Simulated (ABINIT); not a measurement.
# TiSe (P4/nmm) in ABINIT: single point with PBEsol

Aim: the single point of TiSe with PBEsol.

Program: ABINIT 10.8.3 (patched build). These are calculated values, not measurements. Logs are shortened: lines on timing, memory, paths and dates and some standing lists are left out, and cuts for length are marked. The log counts tension as positive stress, the text compression.

### Step 1. The structure

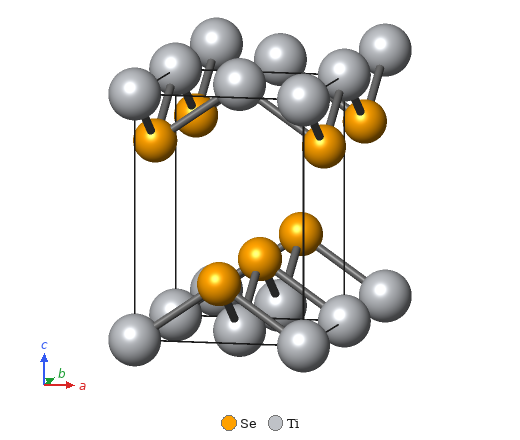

The structure, seen slightly off an axis (selenium orange, titanium light grey).

The cell comes from a database or a generator and needn't be the stable form of this composition.

### Step 2. Single point, PBEsol

Contents of run.abi:

```
# Pseudopotentials
pp_dirpath "./"
pseudos "Se.upf, Ti.upf"

# Structure
acell 4.178357 4.178357 5.984423 Angstrom
rprim
     1.0000000000     0.0000000000     0.0000000000
     0.0000000000     1.0000000000     0.0000000000
     0.0000000000     0.0000000000     1.0000000000
ntypat 2
znucl 34 22
natom 4
typat 1 1 2 2
xred
     0.0000000000     0.5000000000     0.7605560000
     0.5000000000     0.0000000000     0.2394440000
     0.0000000000     0.0000000000     0.0000000000
     0.5000000000     0.5000000000     0.0000000000

# Plane-wave basis
ecut 39.0

# k points
kptopt 1
ngkpt 5 5 4
nshiftk 1
shiftk 0.0 0.0 0.0

# Exchange and correlation
ixc -116133

# Bands and occupations
nband 34
occopt 3
tsmear 0.05 eV

# SCF cycle
nstep 100
tolvrs 1.0e-10

# Output
iomode 3
prtwf 0
prtden 0
prteig 0
prtebands 0
enunit 1
```

Potentials or basis: PseudoDojo NC SR PBEsol v0.4.1 standard.

Run with:

```
> abinit run.abi > log 2>&1
```

run.abo:

```text
.Version 10.8.3 of ABINIT
 Symmetries : space group P4/n m m (#129); Bravais tP (primitive tetrag.)
================================================================================
 Values of the parameters that define the memory need of the present run
     intxc =       0    ionmov =       0      iscf =       7    lmnmax =       6
     lnmax =       6     mgfft =      64  mpssoang =       3    mqgrid =    3180
     natom =       4  nloc_mem =       1    nspden =       1   nspinor =       1
    nsppol =       1      nsym =      16    n1xccc =    2501    ntypat =       2
    occopt =       3   xclevel =       2
       mpw =        8228          nfft =      147456          nkpt =          18
================================================================================
================================================================================

--------------------------------------------------------------------------------
------------- Echo of variables that govern the present computation ------------
--------------------------------------------------------------------------------
 -outvars: echo values of preprocessed input variables --------
            acell      7.8959503863E+00  7.8959503863E+00  1.1308920492E+01 Bohr
              amu      7.89600000E+01  4.78800000E+01
             ecut      3.90000000E+01 Hartree
           enunit           1
              ixc     -116133
         kptrlatt        5    0    0      0    5    0      0    0    4
          kptrlen      3.94797519E+01
            natom           4
            nband          34
            ngfft          48      48      64
             nkpt          18
            nstep         100
             nsym          16
           ntypat           2
           occopt           3
           prtden           0
        prtebands           0
           prteig           0
            prtwf           0
          spgroup         129
           tolvrs      1.00000000E-10
           tsmear      1.83746611E-03 Hartree
            typat      1  1  2  2
           xangst      0.0000000000E+00  2.0891785000E+00  4.5514888192E+00
                       2.0891785000E+00  0.0000000000E+00  1.4329341808E+00
                       0.0000000000E+00  0.0000000000E+00  0.0000000000E+00
                       2.0891785000E+00  2.0891785000E+00  0.0000000000E+00
            xcart      0.0000000000E+00  3.9479751931E+00  8.6010673334E+00
                       3.9479751931E+00  0.0000000000E+00  2.7078531582E+00
                       0.0000000000E+00  0.0000000000E+00  0.0000000000E+00
                       3.9479751931E+00  3.9479751931E+00  0.0000000000E+00
             xred      0.0000000000E+00  5.0000000000E-01  7.6055600000E-01
                       5.0000000000E-01  0.0000000000E+00  2.3944400000E-01
                       0.0000000000E+00  0.0000000000E+00  0.0000000000E+00
                       5.0000000000E-01  5.0000000000E-01  0.0000000000E+00
            znucl       34.00000   22.00000

================================================================================

 chkinp: Checking input parameters for consistency.

================================================================================
== DATASET  1 ==================================================================

--- !DatasetInfo
iteration_state: {dtset: 1, }
dimensions: {natom: 4, nkpt: 18, mband: 34, nsppol: 1, nspinor: 1, nspden: 1, mpw: 8228, }
cutoff_energies: {ecut:  39.0, pawecutdg:  -1.0, }
electrons: {nelect:   5.60000000E+01, charge:   0.00000000E+00, occopt:   3.00000000E+00, tsmear:   1.83746611E-03, }
meta: {optdriver: 0, ionmov: 0, optcell: 0, iscf: 7, paral_kgb: 0, }
...

 Real(R)+Recip(G) space primitive vectors, cartesian coordinates (Bohr,Bohr^-1):
 R(1)=  7.8959504  0.0000000  0.0000000  G(1)=  0.1266472  0.0000000  0.0000000
 R(2)=  0.0000000  7.8959504  0.0000000  G(2)=  0.0000000  0.1266472  0.0000000
 R(3)=  0.0000000  0.0000000 11.3089205  G(3)=  0.0000000  0.0000000  0.0884258
 Unit cell volume ucvol=  7.0506632E+02 bohr^3
 Angles (23,13,12)=  9.00000000E+01  9.00000000E+01  9.00000000E+01 degrees

 getcut: wavevector=  0.0000  0.0000  0.0000  ngfft=  48  48  64
         ecut(hartree)=     39.000   => boxcut(ratio)=   2.01308

--- Pseudopotential description ------------------------------------------------
- pspini: atom type   1  psp file is ./Se.upf
12 -116133 2 -1 1198                          pspcod,pspxc,lmax,lloc,mmax
     nproj     2     2     2

- pspini: atom type   2  psp file is ./Ti.upf
12 -116133 2 -1 1586                          pspcod,pspxc,lmax,lloc,mmax
     nproj     2     2     2

   4.92215585E+03                                ecore*ucvol(ha*bohr**3)
--------------------------------------------------------------------------------

================================================================================

--- !BeginCycle
iteration_state: {dtset: 1, }
solver: {iscf: 7, nstep: 100, nline: 4, wfoptalg: 0, }
tolerances: {tolvrs: 1.00E-10, }
...

     iter   Etot(hartree)      deltaE(h)  residm     vres2
 ETOT  1  -358.69732231180    -3.587E+02 2.111E+00 3.828E+02
 ETOT  2  -360.86474997298    -2.167E+00 1.090E-01 7.097E+02
 ETOT  3  -360.92915360205    -6.440E-02 3.837E-02 1.162E+02
 ETOT  4  -360.93370761137    -4.554E-03 1.373E-02 6.830E+01
 ETOT  5  -360.93902453140    -5.317E-03 5.598E-03 3.293E+00
 ETOT  6  -360.93967706351    -6.525E-04 5.588E-03 1.245E+00
 ETOT  7  -360.93987016645    -1.931E-04 2.436E-03 7.890E-02
 ETOT  8  -360.93992837036    -5.820E-05 2.721E-03 6.971E-03
 ETOT  9  -360.93994747739    -1.911E-05 3.070E-03 2.241E-03
 ETOT 10  -360.93995466607    -7.189E-06 4.329E-03 2.019E-04
[... 6 lines left out ...]
 ETOT 17  -360.93995884175    -7.256E-09 5.044E-03 2.542E-10
 ETOT 18  -360.93995884449    -2.739E-09 1.102E-03 4.549E-08
 ETOT 19  -360.93995884556    -1.072E-09 2.895E-03 4.698E-09
 ETOT 20  -360.93995884597    -4.100E-10 5.101E-04 2.057E-08
 ETOT 21  -360.93995884613    -1.525E-10 1.151E-03 9.037E-09
 ETOT 22  -360.93995884617    -4.843E-11 2.439E-04 1.321E-08
 ETOT 23  -360.93995884623    -6.014E-11 4.856E-04 8.233E-09
 ETOT 24  -360.93995884622     1.347E-11 1.497E-04 8.646E-10
 ETOT 25  -360.93995884626    -4.366E-11 2.124E-04 2.229E-10
 ETOT 26  -360.93995884621     5.878E-11 1.492E-04 4.583E-11

 At SCF step   26       vres2   =  4.58E-11 < tolvrs=  1.00E-10 =>converged.

 Cartesian components of stress tensor (hartree/bohr^3)
  sigma(1 1)=  1.19985153E-04  sigma(3 2)=  0.00000000E+00
  sigma(2 2)=  1.19985153E-04  sigma(3 1)=  0.00000000E+00
  sigma(3 3)=  9.05985577E-05  sigma(2 1)=  0.00000000E+00

--- !ResultsGS
iteration_state: {dtset: 1, }
comment   : Summary of ground state results
lattice_vectors:
- [  7.8959504,   0.0000000,   0.0000000, ]
- [  0.0000000,   7.8959504,   0.0000000, ]
- [  0.0000000,   0.0000000,  11.3089205, ]
lattice_lengths: [   7.89595,    7.89595,   11.30892, ]
lattice_angles: [ 90.000,  90.000,  90.000, ] # degrees, (23, 13, 12)
lattice_volume:   7.0506632E+02
convergence: {deltae:  5.878E-11, res2:  4.583E-11, residm:  1.492E-04, diffor: null, }
etotal    :  -3.60939959E+02
entropy   :   0.00000000E+00
fermie    :   1.74912883E-01
cartesian_stress_tensor: # hartree/bohr^3
- [  1.19985153E-04,   0.00000000E+00,   0.00000000E+00, ]
- [  0.00000000E+00,   1.19985153E-04,   0.00000000E+00, ]
- [  0.00000000E+00,   0.00000000E+00,   9.05985577E-05, ]
pressure_GPa:  -3.2419E+00
xred      :
- [  0.0000E+00,   5.0000E-01,   7.6056E-01, Se]
- [  5.0000E-01,   0.0000E+00,   2.3944E-01, Se]
- [  0.0000E+00,   0.0000E+00,   0.0000E+00, Ti]
- [  5.0000E-01,   5.0000E-01,   0.0000E+00, Ti]
cartesian_forces: # hartree/bohr
- [  3.74651340E-32,  -0.00000000E+00,   6.96030281E-03, ]
- [ -1.12395402E-31,  -0.00000000E+00,  -6.96030281E-03, ]
- [  3.74651340E-32,  -0.00000000E+00,  -5.23167246E-32, ]
- [  3.74651340E-32,  -0.00000000E+00,  -1.22072357E-31, ]
force_length_stats: {min:   6.43480842E-32, max:   6.96030281E-03, mean:   3.48015141E-03, }
...

 Integrated electronic density in atomic spheres:
 ------------------------------------------------
 Atom  Sphere_radius  Integrated_density
    1        2.00000         13.26407931
    2        2.00000         13.26407931
    3        2.00000          9.55581905
    4        2.00000          9.55581905
================================================================================

 ----iterations are completed or convergence reached----

 Mean square residual over all n,k,spin=   14.129E-07; max=  14.923E-05
 reduced coordinates (array xred) for    4 atoms
       0.000000000000      0.500000000000      0.760556000000
       0.500000000000      0.000000000000      0.239444000000
       0.000000000000      0.000000000000      0.000000000000
       0.500000000000      0.500000000000      0.000000000000
 rms dE/dt=  3.2135E-02; max dE/dt=  7.8714E-02; dE/dt below (all hartree)
    1       0.000000000000      0.000000000000     -0.078713511088
    2       0.000000000000      0.000000000000      0.078713511088
    3       0.000000000000      0.000000000000      0.000000000000
    4       0.000000000000      0.000000000000      0.000000000000

 cartesian coordinates (angstrom) at end:
    1      0.00000000000000     2.08917850000000     4.55148881918800
    2      2.08917850000000     0.00000000000000     1.43293418081200
    3      0.00000000000000     0.00000000000000     0.00000000000000
    4      2.08917850000000     2.08917850000000     0.00000000000000

 cartesian forces (hartree/bohr) at end:
    1      0.00000000000000    -0.00000000000000     0.00696030281110
    2     -0.00000000000000    -0.00000000000000    -0.00696030281110
    3      0.00000000000000    -0.00000000000000    -0.00000000000000
    4      0.00000000000000    -0.00000000000000    -0.00000000000000
 frms,max,avg= 2.8415317E-03 6.9603028E-03   0.000E+00  0.000E+00  0.000E+00 h/b

 cartesian forces (eV/Angstrom) at end:
    1      0.00000000000000    -0.00000000000000     0.35791316105054
    2     -0.00000000000000    -0.00000000000000    -0.35791316105054
    3      0.00000000000000    -0.00000000000000    -0.00000000000000
    4      0.00000000000000    -0.00000000000000    -0.00000000000000
 frms,max,avg= 1.4611744E-01 3.5791316E-01   0.000E+00  0.000E+00  0.000E+00 e/A
 length scales=  7.895950386270  7.895950386270 11.308920491583 bohr
              =  4.178357000000  4.178357000000  5.984423000000 angstroms
 Fermi (or HOMO) energy (eV) =   4.75962   Average Vxc (eV)=  -9.42407
 Eigenvalues (   eV  ) for nkpt=  18  k points:
 kpt#   1, nband= 34, wtk=  0.01000, kpt=  0.0000  0.0000  0.0000 (reduced coord)
 -52.27612  -52.20481  -43.54961  -43.54846  -43.54790  -43.54790  -43.54753  -43.54753
 -43.53974  -43.53961  -43.52964  -43.52957  -28.86410  -28.77667  -28.70022  -28.70022
 -28.41319  -28.41319   -9.36052   -8.73039   -0.31648    0.82158    0.88197    0.88197
   1.35901    1.35901    3.40127    5.40771    5.50126    5.76659    6.03022    6.45145
   6.45150    6.86323
 prteigrs : prtvol=0 or 1, do not print more k-points.

--- !EnergyTerms
iteration_state     : {dtset: 1, }
comment             : Components of total free energy in Hartree
kinetic             :  2.03967898136171E+02
hartree             :  1.28883374492814E+02
xc                  : -6.52619819941382E+01
Ewald energy        : -1.74392164083109E+02
psp_core            :  6.98112457751661E+00
local_psp           : -3.56805313219365E+02
non_local_psp       : -1.04311925381938E+02
internal            : -3.60938987472048E+02
'-kT*entropy'       : -9.71374157018795E-04
total_energy        : -3.60939958846205E+02
total_energy_eV     : -9.82167663177258E+03
band_energy         : -5.26731202668736E+01
...

 Cartesian components of stress tensor (hartree/bohr^3)
  sigma(1 1)=  1.19985153E-04  sigma(3 2)=  0.00000000E+00
  sigma(2 2)=  1.19985153E-04  sigma(3 1)=  0.00000000E+00
  sigma(3 3)=  9.05985577E-05  sigma(2 1)=  0.00000000E+00

-Cartesian components of stress tensor (GPa)         [Pressure= -3.2419E+00 GPa]
- sigma(1 1)=  3.53008509E+00  sigma(3 2)=  0.00000000E+00
- sigma(2 2)=  3.53008509E+00  sigma(3 1)=  0.00000000E+00
- sigma(3 3)=  2.66550159E+00  sigma(2 1)=  0.00000000E+00

== END DATASET(S) ==============================================================
================================================================================

 -outvars: echo values of variables after computation  --------
            acell      7.8959503863E+00  7.8959503863E+00  1.1308920492E+01 Bohr
           etotal     -3.6093995885E+02
            fcart      3.7465134023E-32 -0.0000000000E+00  6.9603028111E-03
                      -1.1239540207E-31 -0.0000000000E+00 -6.9603028111E-03
                       3.7465134023E-32 -0.0000000000E+00 -5.2316724603E-32
                       3.7465134023E-32 -0.0000000000E+00 -1.2207235741E-31
           strten      1.1998515329E-04  1.1998515329E-04  9.0598557673E-05
                       0.0000000000E+00  0.0000000000E+00  0.0000000000E+00
           xangst      0.0000000000E+00  2.0891785000E+00  4.5514888192E+00
                       2.0891785000E+00  0.0000000000E+00  1.4329341808E+00
                       0.0000000000E+00  0.0000000000E+00  0.0000000000E+00
                       2.0891785000E+00  2.0891785000E+00  0.0000000000E+00
             xred      0.0000000000E+00  5.0000000000E-01  7.6055600000E-01
                       5.0000000000E-01  0.0000000000E+00  2.3944400000E-01
                       0.0000000000E+00  0.0000000000E+00  0.0000000000E+00
                       5.0000000000E-01  5.0000000000E-01  0.0000000000E+00
 Calculation completed.
```

Run time: 8.2 min. Hardware: 1 thread of Intel Xeon Platinum 8375C at 2.90GHz (Ice Lake), shared host; peak memory 0.17 GiB.

Results:

- Free energy: -9821.6766 eV
- Pressure: -3.2 GPa
- Largest force: 0.358 eV/Å
- Band gap on the k mesh: none (metal or under the smearing width)
- Valence electrons inside the program's atomic spheres: Se 13.26; Ti 9.56

Forces on the atoms (eV/Å):
```
Se   0.000  0.000  0.358
Se   0.000  0.000 -0.358
Ti   0.000  0.000  0.000
Ti   0.000  0.000  0.000
```

Caveat: this functional lacks dispersion, which binds the layers, so pressure and spacing across them come out too large.
